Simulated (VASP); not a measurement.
## Ti₃AlC: optical-spectrum calculation (part 2 of 3)

Ti₃AlC (Pm-3m, 5 atoms in the cell); Kohn-Sham DFT of a periodic cell, AM05 with D4, VASP PAW PBE potentials, recommended, no spin polarisation (VASP 6.6.1); cutoff 400 eV, 7×7×7 k-mesh, Gaussian smearing of 0.1 eV. The structure derives from a Materials Project entry. The settings are looser than a standard set-up, so the numbers are not reference values.

Geometry of the input (Å; fractional positions):
```
4.1699  0.0000  0.0000
0.0000  4.1699  0.0000
0.0000  0.0000  4.1699
Ti 0.0000  0.5000  0.5000
Ti 0.5000  0.0000  0.5000
Ti 0.5000  0.5000  0.0000
Al 0.0000  0.0000  0.0000
C  0.5000  0.5000  0.5000
```

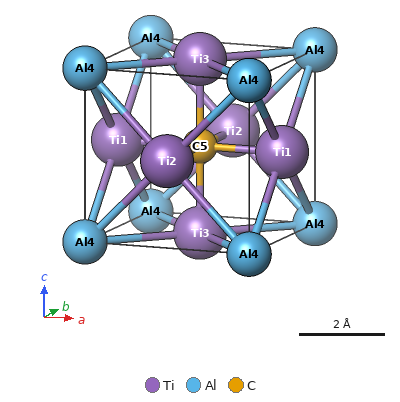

The structure (ball-and-stick view of the cell of the calculation, seen slightly off an axis; atoms are numbered from 1 in the order of the input).

Parts of OUTCAR, continued:
```
 k-point    20 :       0.4286    0.4286    0.4286
  band No.  band energies     occupation
      1     -48.1103      2.00000
      2     -48.1047      2.00000
      3     -48.1047      2.00000
      4     -24.9874      2.00000
      5     -24.7566      2.00000
      6     -24.7541      2.00000
      7     -24.7541      2.00000
      8     -24.4229      2.00000
      9     -24.4229      2.00000
     10     -24.4190      2.00000
     11     -24.3420      2.00000
     12     -24.3420      2.00000
     13      -0.8819      2.00000
     14       3.2198      2.00000
     15       3.2668      2.00000
     16       3.2668      2.00000
     17       3.4139      2.00000
     18       6.6590      2.00000
     19       6.8171      2.00000
     20       6.8171      2.00000
     21       8.6202      0.00354
     22       8.6202      0.00354
     23       8.7024      0.00005
     24       8.8433      0.00000
     25       8.8433      0.00000
     26       8.9794      0.00000
     27      10.2945      0.00000
     28      10.2945      0.00000
     29      11.5541      0.00000
     30      11.5541      0.00000
     31      11.5829      0.00000
     32      12.3763      0.00000
     33      13.4239      0.00000
 [bands above 33 left out]

------------------------ aborting loop because EDIFF is reached ----------------------------------------

  DFT-D4 for vdW energy calculation

  Edisp (eV):   -0.72752

  FORCE on cell =-STRESS in cart. coord.  units (eV):
  Direction    XX          YY          ZZ          XY          YZ          ZX
  --------------------------------------------------------------------------------------
  -------------------------------------------------------------------------------------
  Total      -2.64854    -2.64854    -2.64854    -0.00000    -0.00000    -0.00000
  in kB     -58.52326   -58.52326   -58.52326    -0.00000    -0.00000    -0.00000
  external pressure =      -58.52 kB  Pullay stress =        0.00 kB

 VOLUME and BASIS-vectors are now :
 -----------------------------------------------------------------------------
  energy-cutoff  :      400.00
  volume of cell :       72.51
      direct lattice vectors                 reciprocal lattice vectors
     4.169937330  0.000000000  0.000000000     0.239811758  0.000000000  0.000000000
     0.000000000  4.169937330  0.000000000     0.000000000  0.239811758  0.000000000
     0.000000000  0.000000000  4.169937330     0.000000000  0.000000000  0.239811758

 POSITION                                       TOTAL-FORCE (eV/Angst)
 -----------------------------------------------------------------------------------
      0.00000      2.08497      2.08497         0.000000      0.000000      0.000000
      2.08497      0.00000      2.08497         0.000000      0.000000      0.000000
      2.08497      2.08497      0.00000         0.000000      0.000000      0.000000
      0.00000      0.00000      0.00000         0.000000      0.000000      0.000000
      2.08497      2.08497      2.08497         0.000000      0.000000      0.000000
 -----------------------------------------------------------------------------------
    total drift:                                0.000000      0.000000      0.000000

  FREE ENERGIE OF THE ION-ELECTRON SYSTEM (eV)
  ---------------------------------------------------
  free  energy   TOTEN  =       -41.6614321514 eV

  energy  without entropy=      -41.6466849889  energy(sigma->0) =      -41.65405857

 electrical conductivity sigma (Mega S m-1) (frequency dependency in vasprun.xml)
  --------------------------------------------------------------------------------------
       0.020      -0.000       0.000
      -0.000       0.020      -0.000
       0.000      -0.000       0.020

  frequency dependent IMAGINARY DIELECTRIC FUNCTION (independent particle, no local field effects) density-density
     E(ev)      X         Y         Z        XY        YZ        ZX
  --------------------------------------------------------------------------------------------------------------
     0.00000     0.00000     0.00000     0.00000     0.00000     0.00000     0.00000
     0.86796    17.20967    17.20967    17.20967    -0.00000     0.00000     0.00000
     1.73592    22.24077    22.24077    22.24077     0.00000    -0.00000     0.00000
     2.60388    19.55736    19.55736    19.55736     0.00000    -0.00000     0.00000
     3.47184    11.72419    11.72419    11.72419    -0.00000    -0.00000     0.00000
     4.33980     9.04136     9.04136     9.04136     0.00000     0.00000    -0.00000
     5.20776    12.03240    12.03240    12.03240    -0.00000    -0.00000    -0.00000
     6.07572     8.81858     8.81858     8.81858     0.00000    -0.00000     0.00000
     6.94368     5.58334     5.58334     5.58334     0.00000     0.00000     0.00000
     7.81164     3.27816     3.27816     3.27816     0.00000     0.00000     0.00000
     8.67960     3.17414     3.17414     3.17414     0.00000     0.00000    -0.00000
     9.54756     2.69948     2.69948     2.69948     0.00000     0.00000    -0.00000
    10.41552     2.21061     2.21061     2.21061     0.00000     0.00000    -0.00000
    11.28348     1.31012     1.31012     1.31012     0.00000     0.00000     0.00000
    12.15144     1.12472     1.12472     1.12472     0.00000    -0.00000     0.00000
    13.01940     0.77165     0.77165     0.77165     0.00000     0.00000     0.00000
    13.88736     0.65657     0.65657     0.65657    -0.00000    -0.00000    -0.00000
    14.75531     0.55559     0.55559     0.55559     0.00000    -0.00000     0.00000
    15.62327     0.53958     0.53958     0.53958    -0.00000    -0.00000    -0.00000
    16.49123     0.33864     0.33864     0.33864    -0.00000     0.00000    -0.00000
    17.35919     0.27894     0.27894     0.27894    -0.00000    -0.00000    -0.00000
    18.22715     0.37912     0.37912     0.37912     0.00000     0.00000    -0.00000
    19.09511     0.17439     0.17439     0.17439    -0.00000     0.00000     0.00000
    19.96307     0.07712     0.07712     0.07712     0.00000     0.00000    -0.00000
    20.83103     0.06728     0.06728     0.06728    -0.00000    -0.00000     0.00000
    21.69899     0.03782     0.03782     0.03782     0.00000     0.00000    -0.00000
    22.56695     0.02201     0.02201     0.02201     0.00000     0.00000     0.00000
    23.43491     0.02039     0.02039     0.02039    -0.00000     0.00000    -0.00000
    24.30287     0.05331     0.05331     0.05331     0.00000     0.00000     0.00000
    25.17083     0.04303     0.04303     0.04303     0.00000     0.00000     0.00000
    26.03879     0.02445     0.02445     0.02445    -0.00000    -0.00000    -0.00000
    26.90675     0.00914     0.00914     0.00914    -0.00000     0.00000    -0.00000
    27.77471     0.00871     0.00871     0.00871     0.00000     0.00000    -0.00000
    28.64267     0.00969     0.00969     0.00969     0.00000     0.00000    -0.00000
    29.51063     0.01180     0.01180     0.01180     0.00000    -0.00000    -0.00000
    30.37859     0.01603     0.01603     0.01603     0.00000    -0.00000    -0.00000
    31.24655     0.02568     0.02568     0.02568     0.00000    -0.00000    -0.00000
    32.11451     0.05861     0.05861     0.05861     0.00000    -0.00000    -0.00000
    32.98247     0.84714     0.84714     0.84714    -0.00000    -0.00000    -0.00000
    33.85043     1.83703     1.83703     1.83703     0.00000    -0.00000     0.00000
    34.71839     2.50011     2.50011     2.50011     0.00000     0.00000    -0.00000
    35.58635     0.67331     0.67331     0.67331    -0.00000    -0.00000    -0.00000
    36.45431     1.48456     1.48456     1.48456    -0.00000    -0.00000     0.00000
    37.32227     0.62607     0.62607     0.62607     0.00000    -0.00000     0.00000
    38.19023     0.34252     0.34252     0.34252     0.00000    -0.00000     0.00000
    39.05819     0.29192     0.29192     0.29192    -0.00000     0.00000    -0.00000
    39.92615     0.20914     0.20914     0.20914    -0.00000    -0.00000    -0.00000
    40.79411     0.19319     0.19319     0.19319    -0.00000     0.00000    -0.00000
    41.66207     0.12057     0.12057     0.12057     0.00000     0.00000    -0.00000
    42.53002     0.09770     0.09770     0.09770     0.00000    -0.00000     0.00000
    43.39798     0.07023     0.07023     0.07023    -0.00000    -0.00000    -0.00000
    44.26594     0.04900     0.04900     0.04900    -0.00000    -0.00000    -0.00000
    45.13390     0.06156     0.06156     0.06156    -0.00000    -0.00000    -0.00000
    46.00186     0.04618     0.04618     0.04618     0.00000    -0.00000    -0.00000
    46.86982     0.05099     0.05099     0.05099    -0.00000    -0.00000     0.00000
    47.73778     0.03848     0.03848     0.03848    -0.00000    -0.00000     0.00000
    48.60574     0.01976     0.01976     0.01976     0.00000     0.00000    -0.00000
    49.47370     0.00330     0.00330     0.00330    -0.00000    -0.00000    -0.00000
    50.34166     0.00232     0.00232     0.00232    -0.00000    -0.00000    -0.00000
    51.20962     0.00190     0.00190     0.00190    -0.00000    -0.00000    -0.00000
    52.07758     0.00164     0.00164     0.00164    -0.00000     0.00000    -0.00000
    52.94554     0.00146     0.00146     0.00146    -0.00000     0.00000    -0.00000
    53.81350     0.00131     0.00131     0.00131    -0.00000     0.00000    -0.00000
    54.68146     0.00120     0.00120     0.00120    -0.00000     0.00000    -0.00000
    55.54942     0.00112     0.00112     0.00112    -0.00000     0.00000    -0.00000
    56.41738     0.00141     0.00141     0.00141    -0.00000    -0.00000    -0.00000
    57.28534     0.00272     0.00272     0.00272     0.00000     0.00000    -0.00000
    58.15330     0.00220     0.00220     0.00220     0.00000     0.00000    -0.00000
    59.02126     0.00122     0.00122     0.00122    -0.00000     0.00000    -0.00000
    59.88922     0.00208     0.00208     0.00208    -0.00000    -0.00000    -0.00000
    60.75718     0.00233     0.00233     0.00233    -0.00000    -0.00000    -0.00000
    61.62514     0.00207     0.00207     0.00207    -0.00000     0.00000    -0.00000
    62.49310     0.00204     0.00204     0.00204     0.00000     0.00000    -0.00000
    63.36106     0.00290     0.00290     0.00290    -0.00000    -0.00000    -0.00000
    64.22902     0.00473     0.00473     0.00473     0.00000     0.00000    -0.00000
    65.09698     0.00419     0.00419     0.00419    -0.00000    -0.00000    -0.00000
    65.96494     0.00215     0.00215     0.00215    -0.00000    -0.00000    -0.00000
    66.83290     0.00221     0.00221     0.00221     0.00000     0.00000    -0.00000
    67.70086     0.00236     0.00236     0.00236     0.00000     0.00000    -0.00000
    68.56882     0.00382     0.00382     0.00382     0.00000     0.00000     0.00000
    69.43678     0.00531     0.00531     0.00531    -0.00000    -0.00000    -0.00000
    70.30473     0.00549     0.00549     0.00549    -0.00000    -0.00000    -0.00000
    71.17269     0.00365     0.00365     0.00365    -0.00000    -0.00000    -0.00000
    72.04065     0.00184     0.00184     0.00184    -0.00000     0.00000    -0.00000
    72.90861     0.00046     0.00046     0.00046    -0.00000     0.00000    -0.00000
    73.77657     0.00037     0.00037     0.00037    -0.00000     0.00000    -0.00000
    74.64453     0.00034     0.00034     0.00034    -0.00000     0.00000    -0.00000
    75.51249     0.00031     0.00031     0.00031    -0.00000     0.00000    -0.00000
    76.38045     0.00029     0.00029     0.00029    -0.00000     0.00000    -0.00000
    77.24841     0.00028     0.00028     0.00028    -0.00000     0.00000    -0.00000
    78.11637     0.00027     0.00027     0.00027    -0.00000     0.00000    -0.00000
    78.98433     0.00025     0.00025     0.00025    -0.00000     0.00000    -0.00000
    79.85229     0.00024     0.00024     0.00024    -0.00000     0.00000    -0.00000
    80.72025     0.00023     0.00023     0.00023    -0.00000     0.00000    -0.00000
    81.58821     0.00022     0.00022     0.00022    -0.00000     0.00000    -0.00000
    82.45617     0.00021     0.00021     0.00021    -0.00000     0.00000    -0.00000
    83.32413     0.00021     0.00021     0.00021    -0.00000     0.00000    -0.00000
    84.19209     0.00020     0.00020     0.00020    -0.00000     0.00000    -0.00000
    85.06005     0.00019     0.00019     0.00019    -0.00000     0.00000    -0.00000
    85.92801     0.00018     0.00018     0.00018    -0.00000     0.00000    -0.00000

  frequency dependent      REAL DIELECTRIC FUNCTION (independent particle, no local field effects) density-density
     E(ev)        X           Y           Z          XY          YZ          ZX
  --------------------------------------------------------------------------------------------------------------
     0.00000    46.50067    46.50067    46.50067     0.00000     0.00000    -0.00000
     0.86796    16.06883    16.06883    16.06883     0.00000     0.00000     0.00000
     1.73592    21.22584    21.22584    21.22584    -0.00000    -0.00000    -0.00000
     2.60388    -1.28820    -1.28820    -1.28820     0.00000     0.00000    -0.00000
     3.47184    -2.86578    -2.86578    -2.86578     0.00000     0.00000    -0.00000
     4.33980     3.81297     3.81297     3.81297    -0.00000    -0.00000     0.00000
     5.20776     0.50107     0.50107     0.50107     0.00000     0.00000    -0.00000
     6.07572    -4.64968    -4.64968    -4.64968    -0.00000    -0.00000     0.00000
     6.94368    -3.42415    -3.42415    -3.42415     0.00000     0.00000     0.00000
     7.81164    -2.53012    -2.53012    -2.53012     0.00000     0.00000    -0.00000
     8.67960    -1.15718    -1.15718    -1.15718     0.00000     0.00000    -0.00000
     9.54756    -2.65033    -2.65033    -2.65033    -0.00000     0.00000    -0.00000
    10.41552    -2.38132    -2.38132    -2.38132    -0.00000    -0.00000     0.00000
    11.28348    -1.39099    -1.39099    -1.39099    -0.00000    -0.00000     0.00000
    12.15144    -1.08725    -1.08725    -1.08725    -0.00000    -0.00000     0.00000
    13.01940    -1.05298    -1.05298    -1.05298    -0.00000    -0.00000    -0.00000
    13.88736    -0.59622    -0.59622    -0.59622    -0.00000    -0.00000    -0.00000
    14.75531    -0.36497    -0.36497    -0.36497    -0.00000    -0.00000    -0.00000
    15.62327    -0.37610    -0.37610    -0.37610    -0.00000    -0.00000    -0.00000
    16.49123    -0.21022    -0.21022    -0.21022    -0.00000    -0.00000    -0.00000
    17.35919    -0.08522    -0.08522    -0.08522    -0.00000    -0.00000    -0.00000
    18.22715     0.10950     0.10950     0.10950    -0.00000    -0.00000     0.00000
    19.09511     0.10310     0.10310     0.10310    -0.00000    -0.00000     0.00000
    19.96307     0.20989     0.20989     0.20989    -0.00000    -0.00000     0.00000
    20.83103     0.34681     0.34681     0.34681    -0.00000    -0.00000     0.00000
    21.69899     0.45362     0.45362     0.45362    -0.00000    -0.00000    -0.00000
    22.56695     0.55303     0.55303     0.55303    -0.00000    -0.00000    -0.00000
    23.43491     0.63725     0.63725     0.63725    -0.00000    -0.00000     0.00000
    24.30287     0.69847     0.69847     0.69847    -0.00000    -0.00000     0.00000
    25.17083     0.75960     0.75960     0.75960    -0.00000    -0.00000    -0.00000
    26.03879     0.78632     0.78632     0.78632    -0.00000    -0.00000    -0.00000
    26.90675     0.86935     0.86935     0.86935    -0.00000    -0.00000    -0.00000
    27.77471     0.94466     0.94466     0.94466    -0.00000    -0.00000    -0.00000
    28.64267     1.02381     1.02381     1.02381    -0.00000    -0.00000    -0.00000
    29.51063     1.11601     1.11601     1.11601    -0.00000    -0.00000    -0.00000
    30.37859     1.23448     1.23448     1.23448    -0.00000    -0.00000    -0.00000
    31.24655     1.40870     1.40870     1.40870    -0.00000    -0.00000    -0.00000
    32.11451     1.73671     1.73671     1.73671     0.00000    -0.00000    -0.00000
    32.98247     2.58754     2.58754     2.58754     0.00000    -0.00000    -0.00000
    33.85043     1.15853     1.15853     1.15853    -0.00000    -0.00000     0.00000
    34.71839     0.46516     0.46516     0.46516    -0.00000    -0.00000    -0.00000
    35.58635     0.46057     0.46057     0.46057    -0.00000    -0.00000    -0.00000
    36.45431     0.35180     0.35180     0.35180    -0.00000    -0.00000     0.00000
    37.32227    -0.13586    -0.13586    -0.13586    -0.00000     0.00000    -0.00000
    38.19023     0.15854     0.15854     0.15854     0.00000     0.00000    -0.00000
    39.05819     0.26443     0.26443     0.26443    -0.00000     0.00000    -0.00000
    39.92615     0.28424     0.28424     0.28424     0.00000     0.00000    -0.00000
    40.79411     0.40106     0.40106     0.40106     0.00000     0.00000    -0.00000
    41.66207     0.44524     0.44524     0.44524    -0.00000    -0.00000     0.00000
    42.53002     0.47576     0.47576     0.47576    -0.00000    -0.00000    -0.00000
    43.39798     0.52050     0.52050     0.52050    -0.00000    -0.00000    -0.00000
    44.26594     0.56127     0.56127     0.56127    -0.00000     0.00000     0.00000
    45.13390     0.61474     0.61474     0.61474    -0.00000     0.00000    -0.00000
    46.00186     0.62246     0.62246     0.62246    -0.00000     0.00000     0.00000
    46.86982     0.64570     0.64570     0.64570    -0.00000     0.00000    -0.00000
    47.73778     0.66770     0.66770     0.66770    -0.00000     0.00000    -0.00000
    48.60574     0.65336     0.65336     0.65336    -0.00000    -0.00000     0.00000
    49.47370     0.69395     0.69395     0.69395    -0.00000     0.00000     0.00000
    50.34166     0.71748     0.71748     0.71748    -0.00000     0.00000    -0.00000
    51.20962     0.73564     0.73564     0.73564    -0.00000    -0.00000    -0.00000
    52.07758     0.75097     0.75097     0.75097    -0.00000    -0.00000    -0.00000
    52.94554     0.76439     0.76439     0.76439    -0.00000    -0.00000    -0.00000
    53.81350     0.77638     0.77638     0.77638    -0.00000    -0.00000    -0.00000
    54.68146     0.78725     0.78725     0.78725    -0.00000    -0.00000    -0.00000
    55.54942     0.79728     0.79728     0.79728    -0.00000    -0.00000    -0.00000
    56.41738     0.80711     0.80711     0.80711    -0.00000    -0.00000    -0.00000
    57.28534     0.81354     0.81354     0.81354    -0.00000    -0.00000    -0.00000
    58.15330     0.82192     0.82192     0.82192    -0.00000    -0.00000    -0.00000
    59.02126     0.82873     0.82873     0.82873    -0.00000    -0.00000    -0.00000
    59.88922     0.83586     0.83586     0.83586    -0.00000    -0.00000    -0.00000
    60.75718     0.84177     0.84177     0.84177    -0.00000    -0.00000    -0.00000
    61.62514     0.84761     0.84761     0.84761    -0.00000    -0.00000    -0.00000
    62.49310     0.85274     0.85274     0.85274    -0.00000    -0.00000    -0.00000
    63.36106     0.85843     0.85843     0.85843    -0.00000    -0.00000    -0.00000
    64.22902     0.86239     0.86239     0.86239    -0.00000    -0.00000    -0.00000
    65.09698     0.86649     0.86649     0.86649    -0.00000    -0.00000    -0.00000
    65.96494     0.86945     0.86945     0.86945    -0.00000    -0.00000    -0.00000
    66.83290     0.87436     0.87436     0.87436    -0.00000    -0.00000    -0.00000
```

Time and hardware: the VASP run behind this (5 atoms in its input) took 23 s of wall time on one MPI rank of Intel Xeon 6975P-C (Granite Rapids). Launch command: `mpirun -np 1 vasp_std > vasp.out`. The host was shared, so the time is rough.
